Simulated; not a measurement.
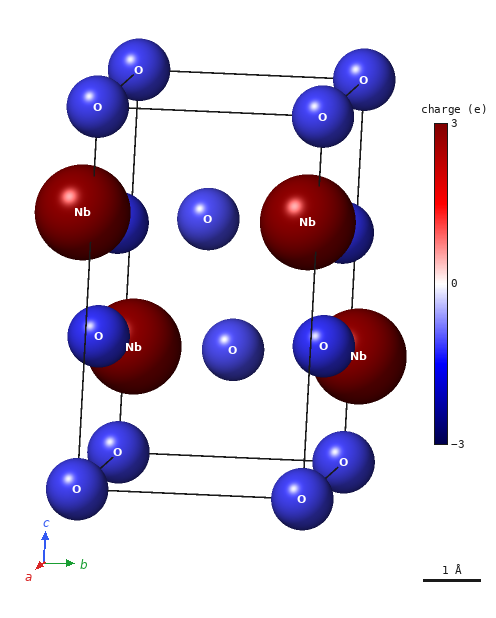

The structure above is drawn in spheres-only style and viewed slightly off an axis. Thin lines show the cell (the run's own, in a reduced setting), with boundary atoms drawn in all their periodic places. The atoms of this Nb2O5 cell are coloured by their Bader charge.

Level of theory and settings: unnamed code, DFT PBE, scalar-relativistic, plane waves, PAW, a 420 eV plane-wave basis, k-points about 0.21 Å⁻¹ apart, Gaussian smearing of 0.02 eV, no spin polarisation.

Summarise the charge transfer.

Answer. Most positive: Nb; most negative: O. Charges: about Nb +2.8 e; O -1.2 to -1.0 e.

The structure comes from a structure listed in the Materials Project. Earlier steps of the study may have refined or changed the cell and positions. An electronic-structure calculation with the program was run on it.

Cost: the PBE single point behind this (7 atoms in its input) took 3.4 min (wall time) on one thread of Intel Xeon Platinum 8488C (Sapphire Rapids), with a peak memory of 1.3 GiB. The host was shared with other jobs. The program was a development build.
